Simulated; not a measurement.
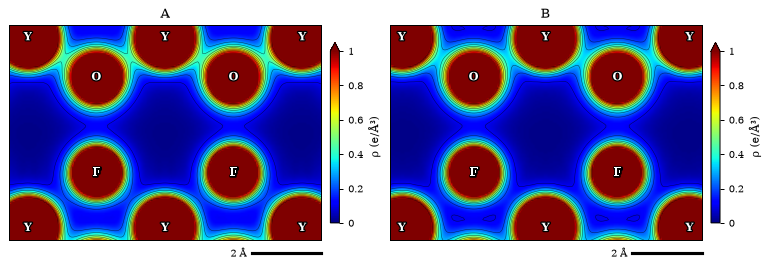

YOF. The valence pseudo-density of two cells that differ in size and shape, on the (100) plane of each (indices in the axes of the calculation cell), at one length scale and on one colour scale: B has 14.7 Å³ an atom and A 14.0.

The calculation used an electronic-structure code, DFT PBE, scalar-relativistic, plane waves, PAW.

The larger cell:

```xyz
6
Lattice="3.8598 0.0000 0.0000 0.0000 4.1493 0.0000 0.0000 0.0000 5.4997" Properties=species:S:1:pos:R:3 pbc="T T T"
Y     1.9299    0.0000    3.9024
Y     0.0000    2.0746    1.5973
O     0.0000    0.0000    2.7499
O     1.9299    2.0746    2.7499
F     1.9299    2.0746    0.0000
F     0.0000    0.0000    0.0000
```

The smaller cell: a = 3.860 Å, b = 3.956 Å, c = 5.500 Å, α = 90.00°, β = 90.00°, γ = 90.00°.

**What does the compression do to the bonding and the properties?**

From the larger cell to the smaller, one Y–O contact goes from 2.37 to 2.29 Å, and the density at its midpoint from 0.35 to 0.43 e/Å³; the pressure goes from −8 to −3.1 GPa; the Kohn–Sham gap goes from 4.6 eV to 4.9 eV.

Of two timed runs behind this (PBE single point; inputs of 6 atoms), the shorter took 4 s of wall time and the longer 4.8 s, on one thread of Intel Xeon 6975P-C (Granite Rapids). The hosts were shared with other jobs. The program was a development build.
